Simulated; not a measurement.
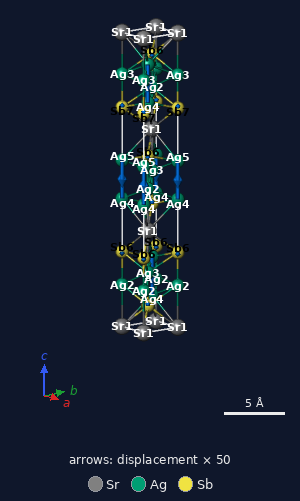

This is a relaxation of a crystal of SrAg4Sb2 (set up in R-3m). The starting structure is drawn; blue arrows show the displacements, 50 times their true length.

A ball-and-stick model of the conventional cell (3 times the calculation's cell), seen slightly off an axis. Lengths and directions refer to the drawn axes.

Case: the database's cell, atoms relaxed.

Method: DFT PBEsol, scalar-relativistic, plane waves, PAW. (plane-wave cutoff 420 eV; k-point mesh 12 × 12 × 12; occupations gaussian; smearing width 0.1 eV; no spin polarisation; atoms relaxed in a fixed cell; force threshold 0.01 eV/Å; at most 40 steps)

### What happened in the run?

Over 3 geometry steps the energy falls by 0.5 meV per atom. The largest force component goes from 0.056 to 0.0079 eV/Å. The largest moves, 0.048 Å, are those of Ag4 and Ag5. Ag5 goes along −c. By element the largest moves are Ag 0.048 Å, Sb 0.008 Å. Sr stays in place. The cell doesn't change. Among the contacts that change: Ag4–Ag5 3.253 → 3.157 Å, Sr1–Ag4 3.737 → 3.770 Å, Ag2–Ag4 2.916 → 2.901 Å, Ag2–Sb6 2.819 → 2.809 Å. The space group stays R-3m (No. 166).

Time and hardware: the PBEsol relaxation behind this (7 atoms in its input) took 2 min of wall time on 2 threads of Intel Xeon 6975P-C (Granite Rapids), with a peak memory of 1.5 GiB. Command: `dft run input.yaml --threads 2 --pin off --max-ram 5120MiB --backend cpu --events-out ev --progress --plain --runs-dir out`. The host was shared, and the program was a development build.
